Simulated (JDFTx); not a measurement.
# Run report: La, geometry relaxation

System: La (Im-3m, 1 atom in the cell).
Method: Kohn-Sham DFT of a periodic cell, TPSS, SG15-PBE-1.2, no spin polarisation (JDFTx 1.7.0 (patched build)).

The structure derives from a Materials Project entry.

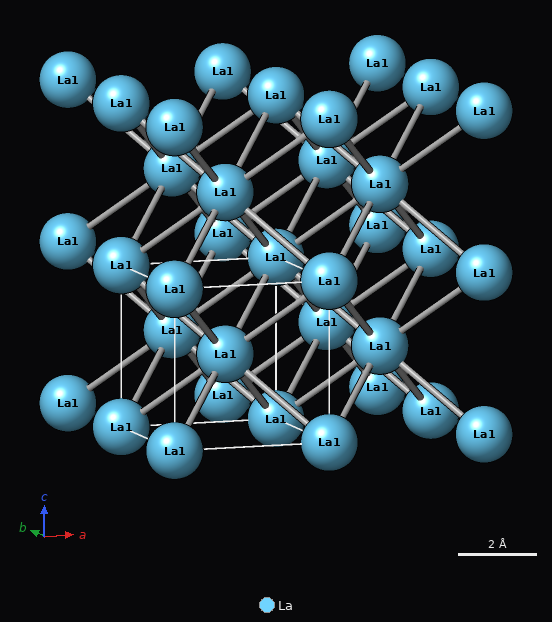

Fig. 1: The input geometry (ball-and-stick view of the cell 2 times as large as that of the calculation, set on its symmetry axes, repeated 2 × 2 × 2, seen slightly off an axis; atoms are numbered from 1 in the order of the input). An atom can appear more than once, as a periodic image.

Summary

- outcome: converged
- space group (tolerance 0.01 Å): Im-3m (229)
- electrons treated: 11
- free energy: −869.0749 eV
- Fermi energy: 11.281 eV
- gap on the k-point mesh: none (metallic)
- pressure: −0.01 GPa
- final volume: 36.36 Å³
- largest force (length of the vector) at the end: under 0.001 eV/Å
- final cell: a = 3.615 Å, b = 3.615 Å, c = 3.615 Å, α = 109.47°, β = 109.47°, γ = 109.47°
- hardware: 1 thread of Intel Xeon (Granite Rapids), 192 GiB of memory available, shared host
- wall time: 2.3 min
- peak memory: 0.07 GiB

Notes

Points of doubt noted for this run: coarse mesh; metagga forces on grid. The k-point mesh may be coarse for a cell of this size, so the results may not be converged.

Input file
```
include La.lattice
coords-type Lattice
include La.ionpos

ion-species pseudo/La.upf
elec-cutoff 40
elec-ex-corr mgga-TPSS
kpoint-folding 4 4 4
elec-smearing Fermi 0.0018374661
elec-n-bands 11
electronic-SCF nIterations 100 energyDiffThreshold 1e-09
electronic-minimize nIterations 30 energyDiffThreshold 1e-7
forces-output-coords Cartesian
lattice-minimize nIterations 40 energyDiffThreshold 1e-6

dump-name run.$VAR
dump End Ecomponents EigStats BandEigs Kpoints Forces Stress ElecDensity KEdensity
```

File La.lattice
```
lattice \
   -4.0134590592     4.0134590592     4.0134590592 \
    4.0134590592    -4.0134590592     4.0134590592 \
    4.0134590592     4.0134590592    -4.0134590592
```

File La.ionpos
```
ion La     0.0000000000     0.0000000000     0.0000000000 1
```

Run as:
```bash
jdftx -c 1 -i La.in -o La.out
```

Output
```
*************** JDFTx 1.7.0 (patched build) ***************

Input parsed successfully to the following command list (including defaults):
[... the input with its defaults ...]

---------- Setting up symmetries ----------

Found 48 point-group symmetries of the bravais lattice
Found 48 space-group symmetries with basis
Applied RMS atom displacement 0 bohrs to make symmetries exact.

---------- Initializing the Grid ----------
R =
[     -4.01346      4.01346      4.01346  ]
[      4.01346     -4.01346      4.01346  ]
[      4.01346      4.01346     -4.01346  ]
unit cell volume = 258.593
G =
[ -6.13808e-18   0.782764   0.782764  ]
[   0.782764 -6.13808e-18   0.782764  ]
[   0.782764   0.782764 -6.13808e-18  ]
Minimum fftbox size, Smin = [  40  40  40  ]
Chosen fftbox size, S = [  40  40  40  ]

---------- Exchange Correlation functional ----------
Initalized TPSS mGGA exchange.
Initalized TPSS mGGA correlation.

---------- Setting up pseudopotentials ----------
Width of ionic core gaussian charges (only for fluid interactions / plotting) set to 0

Reading pseudopotential file 'pseudo/La.upf':
  'La' pseudopotential, 'PBE' functional
  Generated using ONCVPSP code by D. R. Hamann
  11 valence electrons, 0 orbitals, 8 projectors, 602 radial grid points, with lMax = 3
  Core radius for overlap checks: 2.50 bohrs.

Initialized 1 species with 1 total atoms.

Folded 1 k-points by 4x4x4 to 64 k-points.

---------- Setting up k-points, bands, fillings ----------
Reduced to 8 k-points under symmetry.
Computing the number of bands and number of electrons
Calculating initial fillings.
nElectrons:  11.000000   nBands: 11   nStates: 8

----- Setting up reduced wavefunction bases (one per k-point) -----
average nbasis = 3123.703 , ideal nbasis = 3124.644

---------- Setting up ewald sum ----------
Optimum gaussian width for ewald sums = 2.505917 bohr.
Real space sum over 2197 unit cells with max indices [  6  6  6  ]
Reciprocal space sum over 2197 terms with max indices [  6  6  6  ]

---------- Allocating electronic variables ----------
Initializing wave functions:  (No orbitals for LCAO)  bandwidth-limited random numbers

--------- Lattice Minimization ---------

Setting the auxilliary hamiltonian equal to the subspace hamiltonian.

-------- Electronic minimization -----------
Will mix electronic and kinetic density at each iteration.
	FillingsUpdate:  mu: +0.629585031  nElectrons: 11.000000
	FillingsUpdate:  mu: +0.023668248  nElectrons: 11.000000
SCF: Cycle:  0   F: -30.168413946881785   dF: -7.396e+00   |Residual|: 1.991e+00   |deigs|: 7.858e-01
	FillingsUpdate:  mu: +0.234942056  nElectrons: 11.000000
SCF: Cycle:  1   F: -30.953037757484232   dF: -7.846e-01   |Residual|: 1.191e+00   |deigs|: 2.970e-01
	FillingsUpdate:  mu: +0.419280241  nElectrons: 11.000000
SCF: Cycle:  2   F: -31.799788937742662   dF: -8.468e-01   |Residual|: 7.342e-01   |deigs|: 4.450e-01
	FillingsUpdate:  mu: +0.401161438  nElectrons: 11.000000
SCF: Cycle:  3   F: -31.911126470900935   dF: -1.113e-01   |Residual|: 4.215e-01   |deigs|: 7.154e-02
	FillingsUpdate:  mu: +0.397698367  nElectrons: 11.000000
SCF: Cycle:  4   F: -31.927867387212718   dF: -1.674e-02   |Residual|: 2.006e-01   |deigs|: 2.210e-02
	FillingsUpdate:  mu: +0.388135727  nElectrons: 11.000000
SCF: Cycle:  5   F: -31.934574327334651   dF: -6.707e-03   |Residual|: 5.675e-02   |deigs|: 4.201e-02
	FillingsUpdate:  mu: +0.389899240  nElectrons: 11.000000
SCF: Cycle:  6   F: -31.935845067905941   dF: -1.271e-03   |Residual|: 1.520e-02   |deigs|: 7.613e-03
	FillingsUpdate:  mu: +0.390746707  nElectrons: 11.000000
SCF: Cycle:  7   F: -31.936324097907757   dF: -4.790e-04   |Residual|: 3.006e-03   |deigs|: 5.774e-03
	FillingsUpdate:  mu: +0.390622085  nElectrons: 11.000000
SCF: Cycle:  8   F: -31.936600024264457   dF: -2.759e-04   |Residual|: 4.652e-03   |deigs|: 5.568e-03
	FillingsUpdate:  mu: +0.390382610  nElectrons: 11.000000
SCF: Cycle:  9   F: -31.936815909168271   dF: -2.159e-04   |Residual|: 1.223e-02   |deigs|: 4.871e-03
	FillingsUpdate:  mu: +0.390328856  nElectrons: 11.000000
[... 47 further cycles ...]
SCF: Cycle: 57   F: -31.937620501195322   dF: -4.262e-09   |Residual|: 4.677e-05   |deigs|: 1.469e-04
	FillingsUpdate:  mu: +0.390247354  nElectrons: 11.000000
SCF: Cycle: 58   F: -31.937620503958254   dF: -2.763e-09   |Residual|: 1.121e-04   |deigs|: 1.423e-04
	FillingsUpdate:  mu: +0.390248078  nElectrons: 11.000000
SCF: Cycle: 59   F: -31.937620506484201   dF: -2.526e-09   |Residual|: 3.775e-06   |deigs|: 1.320e-04
	FillingsUpdate:  mu: +0.390247892  nElectrons: 11.000000
SCF: Cycle: 60   F: -31.937620508433170   dF: -1.949e-09   |Residual|: 1.956e-05   |deigs|: 1.186e-04
	FillingsUpdate:  mu: +0.390248274  nElectrons: 11.000000
SCF: Cycle: 61   F: -31.937620510047612   dF: -1.614e-09   |Residual|: 1.251e-05   |deigs|: 1.009e-04
	FillingsUpdate:  mu: +0.390248135  nElectrons: 11.000000
SCF: Cycle: 62   F: -31.937620511389181   dF: -1.342e-09   |Residual|: 6.299e-06   |deigs|: 8.181e-05
	FillingsUpdate:  mu: +0.390248176  nElectrons: 11.000000
SCF: Cycle: 63   F: -31.937620512872464   dF: -1.483e-09   |Residual|: 8.642e-06   |deigs|: 1.119e-04
	FillingsUpdate:  mu: +0.390248169  nElectrons: 11.000000
SCF: Cycle: 64   F: -31.937620514118642   dF: -1.246e-09   |Residual|: 1.450e-05   |deigs|: 1.289e-04
	FillingsUpdate:  mu: +0.390248205  nElectrons: 11.000000
SCF: Cycle: 65   F: -31.937620515024580   dF: -9.059e-10   |Residual|: 1.589e-05   |deigs|: 8.154e-05
	FillingsUpdate:  mu: +0.390248218  nElectrons: 11.000000
SCF: Cycle: 66   F: -31.937620515749920   dF: -7.253e-10   |Residual|: 1.825e-05   |deigs|: 7.365e-05
SCF: Converged (|Delta E|<1.000000e-09 for 2 iters).

Setting wave functions to eigenvectors of Hamiltonian
# Lattice vectors:
R =
[     -4.01346      4.01346      4.01346  ]
[      4.01346     -4.01346      4.01346  ]
[      4.01346      4.01346     -4.01346  ]
unit cell volume = 258.593

# Strain tensor in Cartesian coordinates:
[            0            0            0  ]
[            0            0            0  ]
[            0            0            0  ]

# Stress tensor in Cartesian coordinates [Eh/a0^3]:
[  4.26773e-05            0            0  ]
[            0  4.26773e-05            0  ]
[            0            0  4.26773e-05  ]

# Ionic positions in lattice coordinates:
ion La   0.000000000000000   0.000000000000000   0.000000000000000 1

# Forces in Cartesian coordinates:
force La   0.000000000000000   0.000000000000000   0.000000000000000 1

# Energy components:
   Eewald =      -27.4294094505053252
       EH =        3.9376073518761454
     Eloc =      -14.6904657381503014
      Enl =        2.7573220137092864
      Exc =       -4.2930041819812406
       KE =        7.7814304842897331
-------------------------------------
     Etot =      -31.9365195207617028
       TS =        0.0011009949882161
-------------------------------------
        F =      -31.9376205157499200

LatticeMinimize: Iter:   0  F: -31.937620515749920  |grad|_K:  3.000e-03

-------- Electronic minimization -----------
Will mix electronic and kinetic density at each iteration.
	FillingsUpdate:  mu: +0.390248218  nElectrons: 11.000000
	FillingsUpdate:  mu: +0.390696932  nElectrons: 11.000000
SCF: Cycle:  0   F: -31.937628261266827   dF: -1.889e-06   |Residual|: 1.816e-03   |deigs|: 4.787e-05
	FillingsUpdate:  mu: +0.390648018  nElectrons: 11.000000
SCF: Cycle:  1   F: -31.937629219101986   dF: -9.578e-07   |Residual|: 8.218e-04   |deigs|: 2.606e-04
	FillingsUpdate:  mu: +0.390612281  nElectrons: 11.000000
[... 4 further cycles ...]
SCF: Cycle:  6   F: -31.937629449378733   dF: -4.449e-10   |Residual|: 7.535e-06   |deigs|: 7.835e-05
	FillingsUpdate:  mu: +0.390616822  nElectrons: 11.000000
SCF: Cycle:  7   F: -31.937629449731499   dF: -3.528e-10   |Residual|: 6.181e-06   |deigs|: 1.344e-04
SCF: Converged (|Delta E|<1.000000e-09 for 2 iters).

Setting wave functions to eigenvectors of Hamiltonian
LatticeMinimize: 	Wolfe criterion not satisfied: alpha: 1  (E-E0)/|gdotd0|: -0.99245  gdotd/gdotd0: 0.984168 (taking cubic step)

-------- Electronic minimization -----------
Will mix electronic and kinetic density at each iteration.
	FillingsUpdate:  mu: +0.390616822  nElectrons: 11.000000
	FillingsUpdate:  mu: +0.391514078  nElectrons: 11.000000
SCF: Cycle:  0   F: -31.937643055884681   dF: -8.397e-06   |Residual|: 3.783e-03   |deigs|: 2.231e-04
	FillingsUpdate:  mu: +0.391420686  nElectrons: 11.000000
SCF: Cycle:  1   F: -31.937646044762225   dF: -2.989e-06   |Residual|: 1.651e-03   |deigs|: 5.156e-04
	FillingsUpdate:  mu: +0.391349408  nElectrons: 11.000000
[... 6 further cycles ...]
SCF: Cycle:  8   F: -31.937646919695233   dF: -5.998e-10   |Residual|: 4.242e-05   |deigs|: 2.867e-04
	FillingsUpdate:  mu: +0.391353830  nElectrons: 11.000000
SCF: Cycle:  9   F: -31.937646920248007   dF: -5.528e-10   |Residual|: 2.152e-05   |deigs|: 2.592e-04
SCF: Converged (|Delta E|<1.000000e-09 for 2 iters).

Setting wave functions to eigenvectors of Hamiltonian
LatticeMinimize: 	Wolfe criterion not satisfied: alpha: 3  (E-E0)/|gdotd0|: -2.9332  gdotd/gdotd0: 0.956161 (taking cubic step)

-------- Electronic minimization -----------
Will mix electronic and kinetic density at each iteration.
	FillingsUpdate:  mu: +0.391353830  nElectrons: 11.000000
	FillingsUpdate:  mu: +0.393153104  nElectrons: 11.000000
SCF: Cycle:  0   F: -31.937664807907602   dF: -3.374e-05   |Residual|: 7.569e-03   |deigs|: 3.685e-04
	FillingsUpdate:  mu: +0.392966510  nElectrons: 11.000000
SCF: Cycle:  1   F: -31.937676764445282   dF: -1.196e-05   |Residual|: 3.313e-03   |deigs|: 1.023e-03
	FillingsUpdate:  mu: +0.392823465  nElectrons: 11.000000
[... 9 further cycles ...]
SCF: Cycle: 11   F: -31.937680272809171   dF: -9.814e-10   |Residual|: 5.703e-05   |deigs|: 7.375e-05
	FillingsUpdate:  mu: +0.392832942  nElectrons: 11.000000
SCF: Cycle: 12   F: -31.937680273608272   dF: -7.991e-10   |Residual|: 6.153e-05   |deigs|: 5.910e-05
SCF: Converged (|Delta E|<1.000000e-09 for 2 iters).

Setting wave functions to eigenvectors of Hamiltonian
# Lattice vectors:
R =
[     -4.00582      4.00582      4.00582  ]
[      4.00582     -4.00582      4.00582  ]
[      4.00582      4.00582     -4.00582  ]
unit cell volume = 257.12

# Strain tensor in Cartesian coordinates:
[  -0.00190223            0            0  ]
[            0  -0.00190223            0  ]
[            0            0  -0.00190223  ]

# Stress tensor in Cartesian coordinates [Eh/a0^3]:
[   3.8522e-05            0            0  ]
[            0   3.8522e-05            0  ]
[            0            0   3.8522e-05  ]

# Ionic positions in lattice coordinates:
ion La   0.000000000000000   0.000000000000000   0.000000000000000 1

# Forces in Cartesian coordinates:
force La  -0.000000000000000  -0.000000000000000  -0.000000000000000 1

# Energy components:
   Eewald =      -27.4816860439444675
       EH =        3.9175662718326825
     Eloc =      -14.6203752667689759
      Enl =        2.7566219254497017
      Exc =       -4.2948762860163532
       KE =        7.7861558796118073
-------------------------------------
     Etot =      -31.9365935198356077
       TS =        0.0010867537726631
-------------------------------------
        F =      -31.9376802736082723

LatticeMinimize: Iter:   1  F: -31.937680273608272  |grad|_K:  2.693e-03  alpha:  7.000e+00  linmin: -1.000e+00

-------- Electronic minimization -----------
Will mix electronic and kinetic density at each iteration.
	FillingsUpdate:  mu: +0.392832942  nElectrons: 11.000000
	FillingsUpdate:  mu: +0.420322808  nElectrons: 11.000000
SCF: Cycle:  0   F: -31.934488908894252   dF: -7.902e-03   |Residual|: 1.128e-01   |deigs|: 2.163e-03
	FillingsUpdate:  mu: +0.417677245  nElectrons: 11.000000
SCF: Cycle:  1   F: -31.937174328994548   dF: -2.685e-03   |Residual|: 5.038e-02   |deigs|: 1.476e-02
	FillingsUpdate:  mu: +0.415550144  nElectrons: 11.000000
[... 30 further cycles ...]
SCF: Cycle: 32   F: -31.937914336828726   dF: -4.458e-10   |Residual|: 1.153e-04   |deigs|: 1.882e-05
	FillingsUpdate:  mu: +0.415758995  nElectrons: 11.000000
SCF: Cycle: 33   F: -31.937914337534455   dF: -7.057e-10   |Residual|: 3.318e-05   |deigs|: 1.570e-05
SCF: Converged (|Delta E|<1.000000e-09 for 2 iters).

Setting wave functions to eigenvectors of Hamiltonian
# Lattice vectors:
R =
[     -3.94067      3.94067      3.94067  ]
[      3.94067     -3.94067      3.94067  ]
[      3.94067      3.94067     -3.94067  ]
unit cell volume = 244.778

# Strain tensor in Cartesian coordinates:
[   -0.0181351            0            0  ]
[            0   -0.0181351            0  ]
[            0            0   -0.0181351  ]

# Stress tensor in Cartesian coordinates [Eh/a0^3]:
[ -2.24136e-06            0            0  ]
[            0 -2.24136e-06            0  ]
[            0            0 -2.24136e-06  ]

# Ionic positions in lattice coordinates:
ion La   0.000000000000000   0.000000000000000   0.000000000000000 1

# Forces in Cartesian coordinates:
force La  -0.000000000000000   0.000000000000000   0.000000000000000 1

# Energy components:
   Eewald =      -27.9360311008575408
       EH =        3.7456347532681358
     Eloc =      -14.0139142946270923
      Enl =        2.7493664177587176
      Exc =       -4.3113963518637792
       KE =        7.8294182354800119
-------------------------------------
     Etot =      -31.9369223408415479
       TS =        0.0009919966929061
-------------------------------------
        F =      -31.9379143375344547

LatticeMinimize: Iter:   2  F: -31.937914337534455  |grad|_K:  1.492e-04  alpha:  1.000e+00  linmin:  1.000e+00

-------- Electronic minimization -----------
Will mix electronic and kinetic density at each iteration.
	FillingsUpdate:  mu: +0.415758995  nElectrons: 11.000000
	FillingsUpdate:  mu: +0.414351611  nElectrons: 11.000000
SCF: Cycle:  0   F: -31.937906477909166   dF: -1.890e-05   |Residual|: 5.635e-03   |deigs|: 3.173e-05
	FillingsUpdate:  mu: +0.414492212  nElectrons: 11.000000
SCF: Cycle:  1   F: -31.937913111649117   dF: -6.634e-06   |Residual|: 2.449e-03   |deigs|: 7.362e-04
	FillingsUpdate:  mu: +0.414599215  nElectrons: 11.000000
[... 5 further cycles ...]
SCF: Cycle:  7   F: -31.937915028133915   dF: -9.976e-10   |Residual|: 6.727e-06   |deigs|: 3.125e-05
	FillingsUpdate:  mu: +0.414592616  nElectrons: 11.000000
SCF: Cycle:  8   F: -31.937915028786545   dF: -6.526e-10   |Residual|: 1.315e-05   |deigs|: 2.900e-05
SCF: Converged (|Delta E|<1.000000e-09 for 2 iters).

Setting wave functions to eigenvectors of Hamiltonian
# Lattice vectors:
R =
[     -3.94389      3.94389      3.94389  ]
[      3.94389     -3.94389      3.94389  ]
[      3.94389      3.94389     -3.94389  ]
unit cell volume = 245.377

# Strain tensor in Cartesian coordinates:
[   -0.0173347            0            0  ]
[            0   -0.0173347            0  ]
[            0            0   -0.0173347  ]

# Stress tensor in Cartesian coordinates [Eh/a0^3]:
[ -3.80199e-08            0            0  ]
[            0 -3.80199e-08            0  ]
[            0            0 -3.80199e-08  ]

# Ionic positions in lattice coordinates:
ion La   0.000000000000000   0.000000000000000   0.000000000000000 1

# Forces in Cartesian coordinates:
force La  -0.000000000000000  -0.000000000000000   0.000000000000000 1

# Energy components:
   Eewald =      -27.9132765952908706
       EH =        3.7541733032554552
     Eloc =      -14.0442265106652702
      Enl =        2.7495798858868445
      Exc =       -4.3105619450382759
       KE =        7.8273923375595036
-------------------------------------
     Etot =      -31.9369195242926125
       TS =        0.0009955044939319
-------------------------------------
        F =      -31.9379150287865450

LatticeMinimize: Iter:   3  F: -31.937915028786545  |grad|_K:  2.536e-06  alpha:  1.000e+00  linmin: -1.000e+00

-------- Electronic minimization -----------
Will mix electronic and kinetic density at each iteration.
	FillingsUpdate:  mu: +0.414592616  nElectrons: 11.000000
	FillingsUpdate:  mu: +0.414569832  nElectrons: 11.000000
SCF: Cycle:  0   F: -31.937915023790936   dF: -2.182e-09   |Residual|: 2.053e-05   |deigs|: 2.321e-05
	FillingsUpdate:  mu: +0.414570367  nElectrons: 11.000000
SCF: Cycle:  1   F: -31.937915027784676   dF: -3.994e-09   |Residual|: 7.581e-05   |deigs|: 3.701e-05
	FillingsUpdate:  mu: +0.414569687  nElectrons: 11.000000
[... 2 further cycles ...]
SCF: Cycle:  4   F: -31.937915029208476   dF: -2.289e-10   |Residual|: 3.887e-05   |deigs|: 2.088e-05
	FillingsUpdate:  mu: +0.414571995  nElectrons: 11.000000
SCF: Cycle:  5   F: -31.937915029355064   dF: -1.466e-10   |Residual|: 3.683e-05   |deigs|: 2.396e-05
SCF: Converged (|Delta E|<1.000000e-09 for 2 iters).

Setting wave functions to eigenvectors of Hamiltonian
# Lattice vectors:
R =
[     -3.94394      3.94394      3.94394  ]
[      3.94394     -3.94394      3.94394  ]
[      3.94394      3.94394     -3.94394  ]
unit cell volume = 245.386

# Strain tensor in Cartesian coordinates:
[   -0.0173217            0            0  ]
[            0   -0.0173217            0  ]
[            0            0   -0.0173217  ]

# Stress tensor in Cartesian coordinates [Eh/a0^3]:
[  1.92009e-07            0            0  ]
[            0  1.92009e-07            0  ]
[            0            0  1.92009e-07  ]

# Ionic positions in lattice coordinates:
ion La   0.000000000000000   0.000000000000000   0.000000000000000 1

# Forces in Cartesian coordinates:
force La  -0.000000000000000  -0.000000000000000  -0.000000000000000 1

# Energy components:
   Eewald =      -27.9129087345439117
       EH =        3.7543667826013700
     Eloc =      -14.0448412238975173
      Enl =        2.7496261646295936
      Exc =       -4.3105603367196288
       KE =        7.8273978804195252
-------------------------------------
     Etot =      -31.9369194675105632
       TS =        0.0009955618445009
-------------------------------------
        F =      -31.9379150293550644

LatticeMinimize: Iter:   4  F: -31.937915029355064  |grad|_K:  1.281e-05  alpha:  1.000e+00  linmin:  1.000e+00
LatticeMinimize: Converged (|Delta F|<1.000000e-06 for 2 iters).

Dumping 'run.eigStats' ...
	eMin: -0.808699 at state 0 ( [ +0.000000 +0.000000 +0.000000 ] spin 0 )
	HOMO: +0.408762 at state 2 ( [ +0.000000 +0.000000 +0.500000 ] spin 0 )
	mu  : +0.414572
	LUMO: +0.415418 at state 3 ( [ +0.000000 +0.250000 +0.250000 ] spin 0 )
	eMax: +0.539762 at state 2 ( [ +0.000000 +0.000000 +0.500000 ] spin 0 )
	HOMO-LUMO gap: +0.006657
	Optical gap  : +0.030189 at state 3 ( [ +0.000000 +0.250000 +0.250000 ] spin 0 )
Done!
```

Trajectory as extended XYZ (Å, eV, eV/Å), 5 frames, from step=0 to step=4
```
1
Lattice="-2.1238 2.1238 2.1238 2.1238 -2.1238 2.1238 2.1238 2.1238 -2.1238" Properties=species:S:1:pos:R:3:forces:R:3 step=0 energy=-869.06693
La    0.0000    0.0000    0.0000    0.0000   0.0000   0.0000
1
Lattice="-2.1198 2.1198 2.1198 2.1198 -2.1198 2.1198 2.1198 2.1198 -2.1198" Properties=species:S:1:pos:R:3:forces:R:3 step=1 energy=-869.06855
La    0.0000    0.0000    0.0000    0.0000   0.0000   0.0000
1
Lattice="-2.0853 2.0853 2.0853 2.0853 -2.0853 2.0853 2.0853 2.0853 -2.0853" Properties=species:S:1:pos:R:3:forces:R:3 step=2 energy=-869.07492
La    0.0000    0.0000    0.0000    0.0000   0.0000   0.0000
1
Lattice="-2.0870 2.0870 2.0870 2.0870 -2.0870 2.0870 2.0870 2.0870 -2.0870" Properties=species:S:1:pos:R:3:forces:R:3 step=3 energy=-869.07494
La    0.0000    0.0000    0.0000    0.0000   0.0000   0.0000
1
Lattice="-2.0870 2.0870 2.0870 2.0870 -2.0870 2.0870 2.0870 2.0870 -2.0870" Properties=species:S:1:pos:R:3:forces:R:3 step=4 energy=-869.07494
La    0.0000    0.0000    0.0000    0.0000   0.0000   0.0000
```
